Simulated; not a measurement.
**A series of single points on BN**

System: BN (C222₁, 4 atoms in the cell).
Method: DFT PBE, scalar-relativistic, plane waves, PAW, no spin polarisation.

The 6 runs differ only in the geometry, by a shift of atoms along one path in a fixed cell. The shift s is measured from run 4: B2 moves along the Cartesian direction (0.00, −1.00, 0.00), and B1, N3 and N4 with it in fixed proportion. The structure derives from a Materials Project entry.

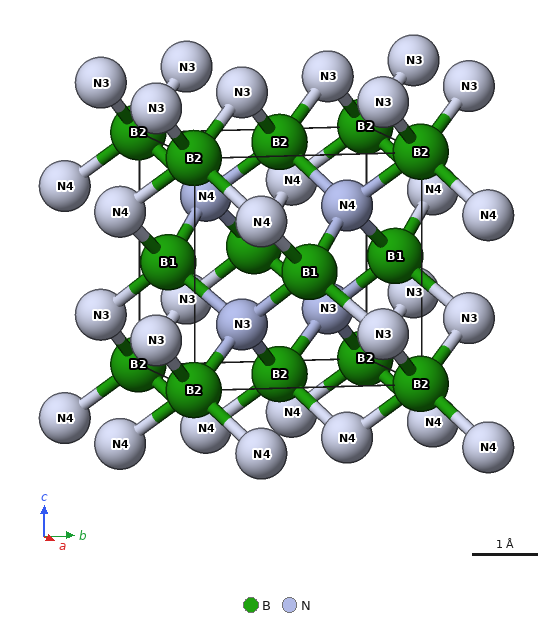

Figure 1. The structure of run 4 (ball-and-stick view of the cell 2 times as large as that of the calculation, set on its symmetry axes, seen slightly off an axis; neighbours outside the cell are drawn fainter; atoms are numbered from 1 in the order of the input). An atom can appear more than once, as a periodic image.

### Input of run 4
```yaml
crystal:
  lattice:
    - [0.0, -1.813001, -1.813001]
    - [0.0, 1.813001, -1.813001]
    - [3.626002, 0.0, 0.0]
  atoms:
    - { symbol: B, position: [0.5206839378, 0.4793160622, 0.5] }
    - { symbol: B, position: [-0.0206839378, 0.0206839378, 0.0] }
    - { symbol: "N", position: [0.0183770411, 0.5183770411, 0.25] }
    - { symbol: "N", position: [0.4816229589, -0.0183770411, 0.75] }
basis:
  ecutwfc: 420
kpoints:
  mp_grid: { grid: [10, 10, 6] }
hamiltonian:
  xc: pbe
scf:
  occupations: { method: gaussian, width: 0.05 }
output:
  forces: true
  stress: true
  eigenvalues: true
```

Command:
```bash
dft run input.yaml --threads 2 --pin off --max-ram 5120MiB --backend cpu --events-out ev --progress --plain --runs-dir out
```

Run 5 differs from it as follows:
```diff
-    - { symbol: B, position: [0.5206839378, 0.4793160622, 0.5] }
-    - { symbol: B, position: [-0.0206839378, 0.0206839378, 0.0] }
-    - { symbol: "N", position: [0.0183770411, 0.5183770411, 0.25] }
-    - { symbol: "N", position: [0.4816229589, -0.0183770411, 0.75] }
+    - { symbol: B, position: [0.5068946459, 0.4931053541, 0.5] }
+    - { symbol: B, position: [-0.0068946459, 0.0068946459, 0.0] }
+    - { symbol: "N", position: [0.0061256804, 0.5061256804, 0.25] }
+    - { symbol: "N", position: [0.4938743196, -0.0061256804, 0.75] }
```

### Results, with one run withheld

| run | shift s of B2 (Å) | free energy per atom, from the lowest run given (meV) | pressure (GPa) | gap on the mesh (eV) | force along the path (eV/Å) |
| --- | --- | --- | --- | --- | --- |
| 1 | −0.1000 | 238.92 | −1.17 | 3.46 | 13.230 |
| 2 | −0.0750 | 161.85 | −1.03 | 3.72 | 11.425 |
| 3 | −0.0500 | 96.19 | −0.88 | 3.94 | 9.578 |
| 4 | 0.0000 | 0.00 | −0.59 | 4.27 | 5.796 |
| 5 | 0.0500 | ? | ? | ? | ? |
| 6 | 0.1750 | 42.18 | −0.72 | 4.12 | −7.700 |

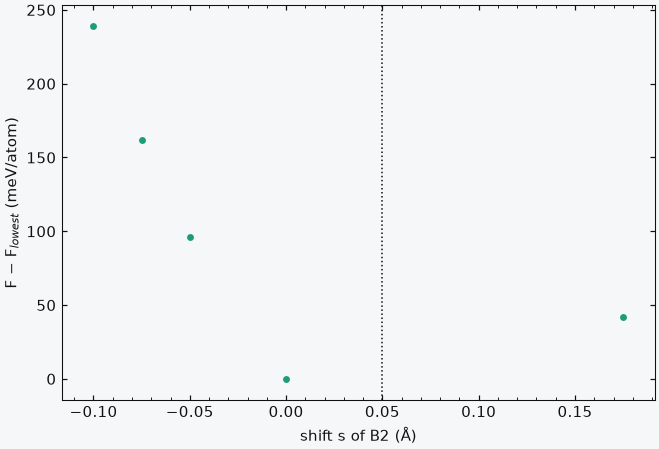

Figure 2. Free energy per atom of the runs given; the dotted line marks run 5.

What should run 5 give?

A cubic polynomial in the coordinate, fitted to the 5 runs given, misses them by at most 0.03 meV per atom. With x = s + 0.0100, it reads F = 15.477 − 1642.8 x + 9440.7 x² + 1186 x³ (meV per atom). At run 5 it gives −48.85 meV per atom, and the run itself gives −48.40. The slope of the fit gives a force −dF/ds of 1.988 eV/Å along the path (summed over the atoms that move), and the printed forces give 1.940 eV/Å. The fit has its minimum at s = 0.0756 Å. The gap on the mesh lies between 3.46 eV (run 1) and 4.44 eV (run 5); run 5 has 4.44 eV. These are gaps of this functional on this mesh, which can miss the band edges; they aren't the measured gap.

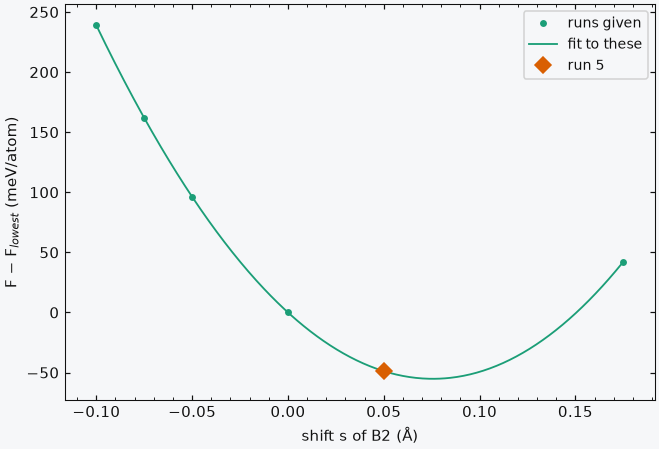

Figure 3. The fit and the withheld run.

### Output, shortened to warnings, some set-up lines, iterations and results (run 5)
```
Basis set: ecut = 420 eV, 481 PW (Γ), exchange–correlation on 36×36×50 points (8 copies of the dense FFT grid, shifted against one another)
Symmetry: 4 space group operations
k-points: 124 of 600 (time reversal used)
Initial density: superposition of atomic densities (neutral atoms: chi_scale 0, normalization atom), corrected by the library's trained network
[...]
SCF iter   1: F=—  HF=-1084.527081 eV  |F-HF|=—  |Δ(HF+E_count)|=         —  Δρ=1.68e-3  dr2=3.65e-4  ethr=1.77e-3  ⟨swp⟩=4.8  Hψ=7714  notcnv=0
SCF iter   2: F=—  HF=-1084.527364 eV  |F-HF|=—  |Δ(HF+E_count)|=   2.83e-4  Δρ=9.16e-4  dr2=5.90e-5  ethr=2.28e-6  ⟨swp⟩=2.0  Hψ=3472  notcnv=0
SCF iter   3: F=—  HF=-1084.527469 eV  |F-HF|=—  |Δ(HF+E_count)|=   1.05e-4  Δρ=4.07e-4  dr2=1.32e-5  ethr=3.69e-7  ⟨swp⟩=2.3  Hψ=2457  notcnv=0
SCF iter   4: F=—  HF=-1084.527501 eV  |F-HF|=—  |Δ(HF+E_count)|=   3.15e-5  Δρ=3.44e-5  dr2=1.20e-7  ethr=8.28e-8  ⟨swp⟩=2.2  Hψ=2334  notcnv=0
SCF iter   5: F=-1084.527501 eV  HF=-1084.527501 eV  |F-HF|=1.17e-8  |Δ(HF+E_count)|=   1.72e-8  Δρ=9.42e-6  dr2=5.44e-9  ethr=7.49e-10  ⟨swp⟩=2.2  Hψ=2334  notcnv=0
SCF iter   6: F=-1084.527501 eV  HF=-1084.527501 eV  |F-HF|=6.59e-12  |Δ(HF+E_count)|=   1.32e-8  Δρ=4.18e-7  dr2=1.59e-11  ethr=3.40e-11  ⟨swp⟩=1.2  Hψ=4476  notcnv=0
SCF 1 converged in 6 iterations: F = -1084.527501 eV  dr2 = 1.59e-11
SCF converged after 6 iterations
Free energy (F): -1084.527501 eV
Harris-Foulkes:  -1084.527501 eV  (|F-HF|=6.59e-12)
Internal energy: -1084.527501 eV  (E = F + TS)
E sigma→0 (E₀):  -1084.527501 eV
Fermi energy:    13.259375 eV
--- Per-component energies (eV) ---
  E_band       = 51.335196
  E_kinetic    = 370.114014
  E_local      = -352.207251  (includes V_loc(G=0)·N_el)
  E_nonlocal   = 113.018695
  E_hartree    = 98.635845
  E_xc         = -186.619576
  E_vxc        = -232.102037  (∫ρ·V_xc dr)
  E_paw        = -412.790043  (= ΣΔE_a)
  E_vpaw       = -44.760150  (= ΣTr[D̂ρ^β])
  E_aug_tail   = 0.000205  (compensation charges beyond the density's cutoff)
  E_ewald      = -714.679389
  E_smearing   = -0.000000  (= −TS)
  E_closure    = -0.000000  (closes the sum)
  Σ components = -1084.527501   (vs F -1084.527501, Δ=0.00e0)
--- Forces (eV/Å), atoms counted from 1 ---
  atom   1  B      0.00000000     0.47921817     0.00000000
  atom   2  B      0.00000000    -0.47921817     0.00000000
  atom   3  N      0.00000000     0.00000000     0.55227583
  atom   4  N      0.00000000     0.00000000    -0.55227583
  max |Σ_I F_I| component: 1.11e-16 eV/Å
--- Stress (GPa, compression-positive) ---
       -0.289865       0.000000       0.000000
        0.000000      -0.514724       0.000000
        0.000000       0.000000      -0.461372
  P = ⅓ Tr σ = -0.4220 GPa (-4.220 kbar)
```

Time and hardware: 6 timed runs behind this (PBE single point; inputs of 4 atoms) took 1.4 to 1.5 s of wall time each (median 1.5 s), on 2 threads of Arm Neoverse V2. The hosts were shared, and the program was a development build.
